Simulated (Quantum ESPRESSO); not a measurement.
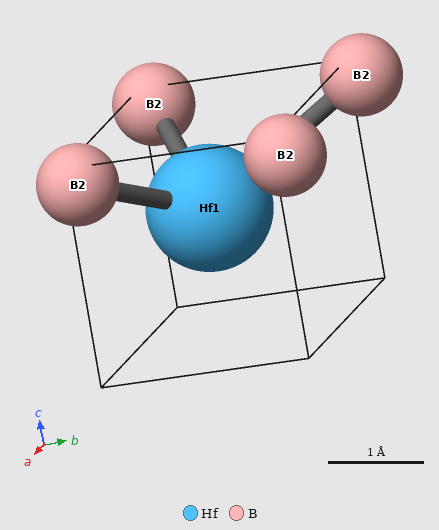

Fig. 1: The starting structure (ball-and-stick view of the cell of the calculation, seen slightly off an axis; atoms are numbered from 1 in the order of the input). An atom can appear more than once, as a periodic image.

**Run report: HfB, geometry relaxation (part 1 of 2)**

System: HfB (P1, 2 atoms in the cell).
Method: Kohn-Sham DFT of a periodic cell, RPBE with D2, JTH 2.0 LDA, no spin polarisation (Quantum ESPRESSO 7.5).

The structure derives from an entry of the Crystallography Open Database.

The input
```
&CONTROL
  calculation = 'relax'
  prefix = 'pwscf'
  outdir = './tmp'
  pseudo_dir = './pseudo'
  tprnfor = .true.
  disk_io = 'low'
  nstep = 40
  forc_conv_thr = 0.0004
  etot_conv_thr = 1d-05
/
&SYSTEM
  ibrav = 0
  nat = 2
  ntyp = 2
  ecutwfc = 36
  ecutrho = 216
  nbnd = 13
  input_dft = 'rpbe'
  occupations = 'smearing'
  smearing = 'gaussian'
  degauss = 0.00734986
  vdw_corr = 'grimme-d2'
/
&ELECTRONS
  conv_thr = 4d-10
  electron_maxstep = 120
  mixing_beta = 0.5
  diagonalization = 'rmm-paro'
  mixing_mode = 'TF'
/
&IONS
  ion_dynamics = 'bfgs'
/
ATOMIC_SPECIES
Hf   178.4900 Hf.LDA_PW-JTH.UPF
B     10.8100 B.LDA_PW-JTH.UPF
CELL_PARAMETERS bohr
   0.0000000000    4.3652673479    4.3652673479
   4.3652673479    0.0000000000    4.3652673479
   4.3652673479    4.3652673479    0.0000000000
ATOMIC_POSITIONS bohr
Hf     4.4456753542    4.6701346511    4.0800031944
B      4.2848593416    4.0604000447    0.2852641535
K_POINTS automatic
8 8 8 0 0 0
```

Command:
```bash
OMP_NUM_THREADS=1 pw.x -in pw.in > pw.out
```

Output
```
This program is part of the open-source Quantum ESPRESSO suite
     for quantum simulation of materials; please cite
         "P. Giannozzi et al., J. Phys.:Condens. Matter 21 395502 (2009);
         "P. Giannozzi et al., J. Phys.:Condens. Matter 29 465901 (2017);
         "P. Giannozzi et al., J. Chem. Phys. 152 154105 (2020);
          URL
     in publications or presentations arising from this work. More details at

     file Hf.LDA_PW-JTH.UPF: wavefunction(s)  5S 5P 6P 5D 0D renormalized
     file B.LDA_PW-JTH.UPF: wavefunction(s)  2S 0S 2P 0P renormalized

     IMPORTANT: XC functional enforced from input :
     Exchange-correlation= RPBE
                           (   1   4  44   4   0   0   0)
     Any further DFT definition will be discarded
     Please, verify this is what you really want

     G-vector sticks info
     --------------------
     sticks:   dense  smooth     PW     G-vecs:    dense   smooth      PW
     Sum         571     379    121                 8873     4909     941

     Using Slab Decomposition

     bravais-lattice index     =            0
     lattice parameter (alat)  =       6.1734  a.u.
     unit-cell volume          =     166.3652 (a.u.)^3
     number of atoms/cell      =            2
     number of atomic types    =            2
     number of electrons       =        15.00
     number of Kohn-Sham states=           13
     kinetic-energy cutoff     =      36.0000  Ry
     charge density cutoff     =     216.0000  Ry
     scf convergence threshold =      4.0E-10
     mixing beta               =       0.5000
     number of iterations used =            8  TF        mixing
     energy convergence thresh.=      1.0E-05
     force convergence thresh. =      4.0E-04
     Exchange-correlation= RPBE
                           (   1   4  44   4   0   0   0)
     nstep                     =           40

     celldm(1)=   6.173420  celldm(2)=   0.000000  celldm(3)=   0.000000
     celldm(4)=   0.000000  celldm(5)=   0.000000  celldm(6)=   0.000000

     crystal axes: (cart. coord. in units of alat)
               a(1) = (   0.000000   0.707107   0.707107 )
               a(2) = (   0.707107   0.000000   0.707107 )
               a(3) = (   0.707107   0.707107   0.000000 )

     reciprocal axes: (cart. coord. in units 2 pi/alat)
               b(1) = ( -0.707107  0.707107  0.707107 )
               b(2) = (  0.707107 -0.707107  0.707107 )
               b(3) = (  0.707107  0.707107 -0.707107 )

     PseudoPot. # 1 for Hf read from file:
     Hf.LDA_PW-JTH.UPF
     Pseudo is Projector augmented-wave + core cor, Zval = 12.0
     Generated using ATOMPAW code
     Shape of augmentation charge: SINC**2
     Using radial grid of 1119 points,  6 beta functions with:
                l(1) =   0
                l(2) =   0
                l(3) =   1
                l(4) =   1
                l(5) =   2
                l(6) =   2
     Q(r) pseudized with 0 coefficients

     PseudoPot. # 2 for B  read from file:
     B.LDA_PW-JTH.UPF
     Pseudo is Projector augmented-wave + core cor, Zval =  3.0
     Generated using ATOMPAW code
     Shape of augmentation charge: SINC**2
     Using radial grid of  906 points,  4 beta functions with:
                l(1) =   0
                l(2) =   0
                l(3) =   1
                l(4) =   1
     Q(r) pseudized with 0 coefficients

     atomic species   valence    mass     pseudopotential
     Hf               12.00   178.49000     Hf( 1.00)
     B                 3.00    10.81000     B ( 1.00)

     No symmetry found

   Cartesian axes

     site n.     atom                  positions (alat units)
         1        Hf     tau(   1) = (   0.7201317   0.7564906   0.6608983  )
         2        B      tau(   2) = (   0.6940819   0.6577229   0.0462084  )

     -------------------------------------------------
     Parameters for Dispersion (Grimme-D2) Correction:
     -------------------------------------------------
       atom      VdW radius       C_6

        Hf         3.378       3646.454
        B          2.806        108.584

     number of k points=   260  Gaussian smearing, width (Ry)=  0.0073

     Number of k-points >= 100: set verbosity='high' to print them.

     Dense  grid:     8873 G-vectors     FFT dimensions: (  30,  30,  30)

     Smooth grid:     4909 G-vectors     FFT dimensions: (  24,  24,  24)

     Check: negative core charge=   -0.000004

     Initial potential from superposition of free atoms

     starting charge      14.9982, renormalised to      15.0000
     Starting wfcs are   26 randomized atomic wfcs

     Self-consistent Calculation

     iteration #  1     ecut=    36.00 Ry     beta= 0.50
     ParO style diagonalization
     ethr =  1.00E-02,  avg # of iterations =  4.6

     total energy              =    -708.51941800 Ry
     estimated scf accuracy    <       0.27816403 Ry

     iteration #  2     ecut=    36.00 Ry     beta= 0.50
     RMM-DIIS diagonalization
     ethr =  1.85E-03,  avg # of iterations =  2.5

     total energy              =    -708.50593073 Ry
     estimated scf accuracy    <       0.05903397 Ry

     iteration #  3     ecut=    36.00 Ry     beta= 0.50
     RMM-DIIS diagonalization
     ethr =  3.94E-04,  avg # of iterations =  3.1

     total energy              =    -708.52063168 Ry
     estimated scf accuracy    <       0.00083226 Ry

     iteration #  4     ecut=    36.00 Ry     beta= 0.50
     RMM-DIIS diagonalization
     ethr =  5.55E-06,  avg # of iterations =  4.4

     total energy              =    -708.52208988 Ry
     estimated scf accuracy    <       0.00063214 Ry

     iteration #  5     ecut=    36.00 Ry     beta= 0.50
     RMM-DIIS diagonalization
     ethr =  4.21E-06,  avg # of iterations =  3.5

     total energy              =    -708.52228578 Ry
     estimated scf accuracy    <       0.00003558 Ry

     iteration #  6     ecut=    36.00 Ry     beta= 0.50
     ParO style diagonalization
     ethr =  2.37E-07,  avg # of iterations =  8.2

     total energy              =    -708.52232785 Ry
     estimated scf accuracy    <       0.00000226 Ry

     iteration #  7     ecut=    36.00 Ry     beta= 0.50
     RMM-DIIS diagonalization
     ethr =  1.50E-08,  avg # of iterations =  3.0

     total energy              =    -708.52232567 Ry
     estimated scf accuracy    <       0.00000397 Ry

     iteration #  8     ecut=    36.00 Ry     beta= 0.50
     RMM-DIIS diagonalization
     ethr =  1.50E-08,  avg # of iterations =  3.0

     total energy              =    -708.52232665 Ry
     estimated scf accuracy    <       0.00000014 Ry

     iteration #  9     ecut=    36.00 Ry     beta= 0.50
     RMM-DIIS diagonalization
     ethr =  9.07E-10,  avg # of iterations =  3.0

     total energy              =    -708.52232669 Ry
     estimated scf accuracy    <       0.00000004 Ry

     iteration # 10     ecut=    36.00 Ry     beta= 0.50
     RMM-DIIS diagonalization
     ethr =  2.68E-10,  avg # of iterations =  2.8

     total energy              =    -708.52232669 Ry
     estimated scf accuracy    <          6.3E-10 Ry

     iteration # 11     ecut=    36.00 Ry     beta= 0.50
     ParO style diagonalization
     ethr =  4.22E-12,  avg # of iterations =  9.1

     total energy              =    -708.52232669 Ry
     estimated scf accuracy    <          2.3E-09 Ry

     iteration # 12     ecut=    36.00 Ry     beta= 0.50
     RMM-DIIS diagonalization
     ethr =  4.22E-12,  avg # of iterations =  2.9

     End of self-consistent calculation

     Number of k-points >= 100: set verbosity='high' to print the bands.

     the Fermi energy is    15.5657 ev

!    total energy              =    -708.52232669 Ry
     total all-electron energy =      -708.522327 Ry
     estimated scf accuracy    <          6.8E-11 Ry
     smearing contrib. (-TS)   =      -0.00052702 Ry
     internal energy E=F+TS    =    -708.52179967 Ry

     The total energy is F=E-TS. E is the sum of the following terms:
     one-electron contribution =      -8.77115381 Ry
     hartree contribution      =      12.05375552 Ry
     xc contribution           =     -29.31049306 Ry
     ewald contribution        =     -88.70651670 Ry
     Dispersion Correction     =      -0.15845938 Ry
     one-center paw contrib.   =    -593.62893224 Ry

     convergence has been achieved in  12 iterations

     Forces acting on atoms (cartesian axes, Ry/au):

     atom    1 type  1   force =    -0.02645264   -0.16246487    0.14497306
     atom    2 type  2   force =     0.02645264    0.16246487   -0.14497306

     Total force =     0.310199     Total SCF correction =     0.000010

     BFGS Geometry Optimization
     Energy error            =      9.6E-02 Ry
     Gradient error          =      1.6E-01 Ry/Bohr

     number of scf cycles    =   1
     number of bfgs steps    =   0

     energy             new  =    -708.5223266905 Ry

     new trust radius        =       0.2193439415 bohr
     new conv_thr            =       0.0000000004 Ry

ATOMIC_POSITIONS (bohr)
Hf               4.4192227161        4.5076697783        4.2249762531
B                4.3113119797        4.2228649175        0.1402910948

     NEW-OLD atomic charge density approx. for the potential

     Check: negative core charge=   -0.000003

     Self-consistent Calculation

     iteration #  1     ecut=    36.00 Ry     beta= 0.50
     ParO style diagonalization
     ethr =  1.00E-06,  avg # of iterations = 12.8

     total energy              =    -708.59295533 Ry
     estimated scf accuracy    <       0.00952769 Ry

     iteration #  2     ecut=    36.00 Ry     beta= 0.50
     RMM-DIIS diagonalization
     ethr =  6.35E-05,  avg # of iterations =  2.5

     total energy              =    -708.59123842 Ry
     estimated scf accuracy    <       0.00327216 Ry

     iteration #  3     ecut=    36.00 Ry     beta= 0.50
     RMM-DIIS diagonalization
     ethr =  2.18E-05,  avg # of iterations =  3.1

     total energy              =    -708.59184158 Ry
     estimated scf accuracy    <       0.00014668 Ry

     iteration #  4     ecut=    36.00 Ry     beta= 0.50
     RMM-DIIS diagonalization
     ethr =  9.78E-07,  avg # of iterations =  3.9

     total energy              =    -708.59192627 Ry
     estimated scf accuracy    <       0.00002120 Ry

     iteration #  5     ecut=    36.00 Ry     beta= 0.50
     RMM-DIIS diagonalization
     ethr =  1.41E-07,  avg # of iterations =  3.3

     total energy              =    -708.59193611 Ry
     estimated scf accuracy    <       0.00000345 Ry

     iteration #  6     ecut=    36.00 Ry     beta= 0.50
     ParO style diagonalization
     ethr =  2.30E-08,  avg # of iterations =  8.4

     total energy              =    -708.59193751 Ry
     estimated scf accuracy    <       0.00000070 Ry

     iteration #  7     ecut=    36.00 Ry     beta= 0.50
     RMM-DIIS diagonalization
     ethr =  4.68E-09,  avg # of iterations =  2.6

     total energy              =    -708.59193755 Ry
     estimated scf accuracy    <       0.00000004 Ry

     iteration #  8     ecut=    36.00 Ry     beta= 0.50
     RMM-DIIS diagonalization
     ethr =  2.68E-10,  avg # of iterations =  3.1

     total energy              =    -708.59193757 Ry
     estimated scf accuracy    <          5.8E-09 Ry

     iteration #  9     ecut=    36.00 Ry     beta= 0.50
     RMM-DIIS diagonalization
     ethr =  3.86E-11,  avg # of iterations =  3.1

     total energy              =    -708.59193757 Ry
     estimated scf accuracy    <          5.7E-10 Ry

     iteration # 10     ecut=    36.00 Ry     beta= 0.50
     RMM-DIIS diagonalization
     ethr =  3.80E-12,  avg # of iterations =  3.6

     total energy              =    -708.59193757 Ry
     estimated scf accuracy    <          4.3E-10 Ry

     iteration # 11     ecut=    36.00 Ry     beta= 0.50
     ParO style diagonalization
     ethr =  2.89E-12,  avg # of iterations =  8.2

     End of self-consistent calculation

     Number of k-points >= 100: set verbosity='high' to print the bands.

     the Fermi energy is    15.4277 ev

!    total energy              =    -708.59193757 Ry
     total all-electron energy =      -708.591938 Ry
     estimated scf accuracy    <          1.1E-11 Ry
     smearing contrib. (-TS)   =      -0.00024962 Ry
     internal energy E=F+TS    =    -708.59168795 Ry

     The total energy is F=E-TS. E is the sum of the following terms:
     one-electron contribution =      -8.06198975 Ry
     hartree contribution      =      11.68828935 Ry
     xc contribution           =     -29.25368285 Ry
     ewald contribution        =     -89.18163048 Ry
     Dispersion Correction     =      -0.15697440 Ry
     one-center paw contrib.   =    -593.62569982 Ry

     convergence has been achieved in  11 iterations

     Forces acting on atoms (cartesian axes, Ry/au):

     atom    1 type  1   force =    -0.02253845   -0.06891308    0.06756308
     atom    2 type  2   force =     0.02253845    0.06891308   -0.06756308

     Total force =     0.140155     Total SCF correction =     0.000001
     Energy error            =      7.0E-02 Ry
     Gradient error          =      6.9E-02 Ry/Bohr

     number of scf cycles    =   2
     number of bfgs steps    =   1

     energy             old  =    -708.5223266905 Ry
     energy             new  =    -708.5919375714 Ry

     CASE: energy            _new < energy            _old

     new trust radius        =       0.1817868121 bohr
     new conv_thr            =       0.0000000004 Ry

ATOMIC_POSITIONS (bohr)
Hf               4.3780954591        4.3811610759        4.3488735574
B                4.3524392367        4.3493736199        0.0163937905

     NEW-OLD atomic charge density approx. for the potential

     Check: negative core charge=   -0.000003

     Self-consistent Calculation

     iteration #  1     ecut=    36.00 Ry     beta= 0.50
     ParO style diagonalization
     ethr =  1.00E-06,  avg # of iterations = 12.3

     total energy              =    -708.61199210 Ry
     estimated scf accuracy    <       0.00788749 Ry

     iteration #  2     ecut=    36.00 Ry     beta= 0.50
     RMM-DIIS diagonalization
     ethr =  5.26E-05,  avg # of iterations =  2.5

     total energy              =    -708.61066328 Ry
     estimated scf accuracy    <       0.00269272 Ry

     iteration #  3     ecut=    36.00 Ry     beta= 0.50
     RMM-DIIS diagonalization
     ethr =  1.80E-05,  avg # of iterations =  3.0

     total energy              =    -708.61112167 Ry
     estimated scf accuracy    <       0.00010741 Ry

     iteration #  4     ecut=    36.00 Ry     beta= 0.50
     RMM-DIIS diagonalization
     ethr =  7.16E-07,  avg # of iterations =  3.7

     total energy              =    -708.61119075 Ry
     estimated scf accuracy    <       0.00001552 Ry

     iteration #  5     ecut=    36.00 Ry     beta= 0.50
     RMM-DIIS diagonalization
     ethr =  1.03E-07,  avg # of iterations =  3.2

     total energy              =    -708.61119713 Ry
     estimated scf accuracy    <       0.00000279 Ry

     iteration #  6     ecut=    36.00 Ry     beta= 0.50
     ParO style diagonalization
     ethr =  1.86E-08,  avg # of iterations =  8.3

     total energy              =    -708.61119813 Ry
     estimated scf accuracy    <       0.00000083 Ry

     iteration #  7     ecut=    36.00 Ry     beta= 0.50
     RMM-DIIS diagonalization
     ethr =  5.56E-09,  avg # of iterations =  2.6

     total energy              =    -708.61119819 Ry
     estimated scf accuracy    <       0.00000003 Ry

     iteration #  8     ecut=    36.00 Ry     beta= 0.50
     RMM-DIIS diagonalization
     ethr =  2.17E-10,  avg # of iterations =  3.1

     total energy              =    -708.61119821 Ry
     estimated scf accuracy    <       0.00000001 Ry

     iteration #  9     ecut=    36.00 Ry     beta= 0.50
     RMM-DIIS diagonalization
     ethr =  8.01E-11,  avg # of iterations =  2.9

     End of self-consistent calculation

     Number of k-points >= 100: set verbosity='high' to print the bands.

     the Fermi energy is    15.4665 ev

!    total energy              =    -708.61119821 Ry
     total all-electron energy =      -708.611198 Ry
     estimated scf accuracy    <          4.0E-10 Ry
     smearing contrib. (-TS)   =      -0.00052788 Ry
     internal energy E=F+TS    =    -708.61067033 Ry

     The total energy is F=E-TS. E is the sum of the following terms:
     one-electron contribution =      -7.83298998 Ry
     hartree contribution      =      11.57306200 Ry
     xc contribution           =     -29.23669713 Ry
     ewald contribution        =     -89.33278275 Ry
     Dispersion Correction     =      -0.15649115 Ry
     one-center paw contrib.   =    -593.62477132 Ry

     convergence has been achieved in   9 iterations

     Forces acting on atoms (cartesian axes, Ry/au):

     atom    1 type  1   force =    -0.00555375   -0.00689192    0.00711135
     atom    2 type  2   force =     0.00555375    0.00689192   -0.00711135

     Total force =     0.016057     Total SCF correction =     0.000005
     Energy error            =      1.9E-02 Ry
     Gradient error          =      7.1E-03 Ry/Bohr

     number of scf cycles    =   3
     number of bfgs steps    =   2
```

Time and hardware: the RPBE+D2 relaxation behind this (2 atoms in its input) needed 3.1 min of wall time on one thread of Intel Xeon Platinum 8488C (Sapphire Rapids). The host was shared with other jobs, which can slow a run.
